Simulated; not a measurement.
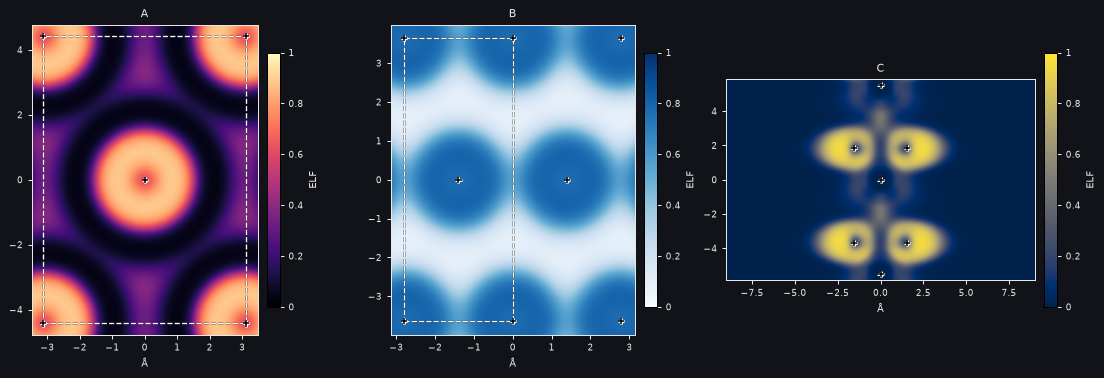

The electron localisation function of 3 systems, each on a plane through atoms (crosses mark nuclei in the plane).

All numbers below come from Kohn-Sham DFT of a periodic cell, PBEsol, all-electron PAW datasets made for the crystal.

System 1: Ge, the (110) plane of the conventional cell. Space group I4₁/amd; a cell that goes back to a database of computed crystals (as listed there, or changed since), not necessarily the ambient phase.

```
Ge
1.0
     5.14898    0.00000    0.00000
     0.00000    5.14898    0.00000
     0.00000    0.00000    2.79483
Ge
4
Cartesian
  0.0000 0.0000 1.3974
  2.5745 2.5745 0.0000
  2.5745 0.0000 0.6987
  0.0000 2.5745 2.0961
```

System 2: MoS$_{2}$, the (110) plane of the conventional cell. Space group P-6m2; a cell that goes back to a database of computed crystals (as listed there, or changed since), not necessarily the ambient phase.

```
CELL_PARAMETERS angstrom
3.18413 0.00000 0.00000
-1.59206 2.75753 0.00000
0.00000 0.00000 17.33460
ATOMIC_POSITIONS crystal
Mo 0.00000 0.00000 0.00000
S 0.33333 0.66667 0.91051
S 0.33333 0.66667 0.08949
```

System 3: Cs, the (011̄) plane of the conventional cell. Space group Im-3m; a cell that goes back to a database of computed crystals (as listed there, or changed since), not necessarily the ambient phase.

```xyz
2
Lattice="6.2569 0.0000 0.0000 0.0000 6.2569 0.0000 0.0000 0.0000 6.2569" Properties=species:S:1:pos:R:3 pbc="T T T"
Cs    0.0000    0.0000    0.0000
Cs    3.1285    3.1285    3.1285
```

**Match each panel to its system.**

Panel A is system 3, Cs: the plane holds Cs. Cs–Cs (5.42 Å): the ELF is about 0.15 at the midpoint (no localised pair shows between them). Panel B is system 1, Ge: the plane holds Ge. Ge–Ge (2.79 Å): the ELF is about 0.55 at the midpoint. Panel C is system 2, MoS$_{2}$: the plane holds Mo and S. Mo–S (2.41 Å): the ELF peaks at about 0.85 in the valence shell of S, 0.8 Å from its nucleus, and is about 0.60 at the midpoint.

Time and hardware: 3 timed runs behind this took 6.5 to 39 s of wall time each, on 1 to 2 threads of various Arm Neoverse and Intel Xeon processors. Launch command of the longest: `dft run input.yaml --threads 2 --pin off --max-ram 8192MiB --backend cpu --events-out ev --progress --plain --runs-dir out`. The hosts were shared, and the program was a development build.
